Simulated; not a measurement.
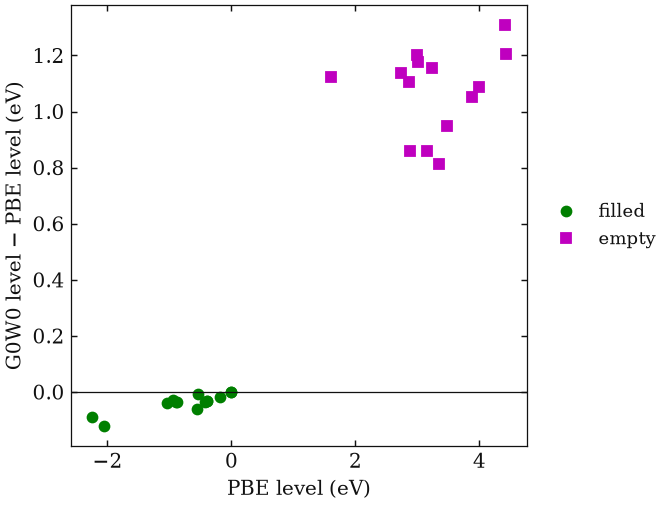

Change of each level from PBE to G0W0 against its PBE energy, both sets counted from their own valence top.

System: Zn₂SeS, space group P-4m2, 4 atoms in the cell, relaxed with r2SCAN; a = 3.909 Å, c = 5.523 Å (tetragonal axes). Starting point: PBE, built-in PAW set, no spin polarisation, no spin-orbit coupling, 4×4×4 k mesh, 420 eV cutoff, fixed occupations. Many-body step: G0W0 with empty bands 251, screening cutoff 120 eV and frequency treatment contour deformation.

### By how much does the gap open?

Over the k points that were corrected, the smallest gap goes from 1.61 eV in PBE (direct at Γ) to 2.73 eV in G0W0 (direct at Γ), a change of +1.12 eV (+70 %).

### Is the valence band stretched or squeezed?

Down to 2.3 eV under the top, the filled levels drop by about 0.04 eV more for each eV of depth, so the valence band is stretched by about 4 %.

### What are the quasiparticle weights at the band edges?

The quasiparticle weight (renormalisation factor) lies between 0.76 and 0.80 for the top filled and first empty levels.

```
k point  PBE direct gap (eV)  G0W0 direct gap (eV)
      Γ                 1.61                  2.73
      R                 3.29                  4.49
      M                 4.95                  5.93
```

The filled d shell of Zn makes such GW gaps lie low. Spin-orbit coupling is left out, which matters for Se. The k mesh is thin for GW. The cell comes from a database of computed structures, and whether it is the stable form of this composition wasn't checked. Bands, cutoffs and mesh are finite, so these values aren't at the basis limit.

The run behind this (4 atoms in its input) took 7.2 min on 2 threads of Arm Neoverse N1, with a peak memory of 0.81 GiB. Launch command: `dft run input.yaml --threads 2 --pin off --max-ram 2211MiB --backend cpu --events-out ev --progress --plain --runs-dir out`. The host was shared, and the program was a development build.
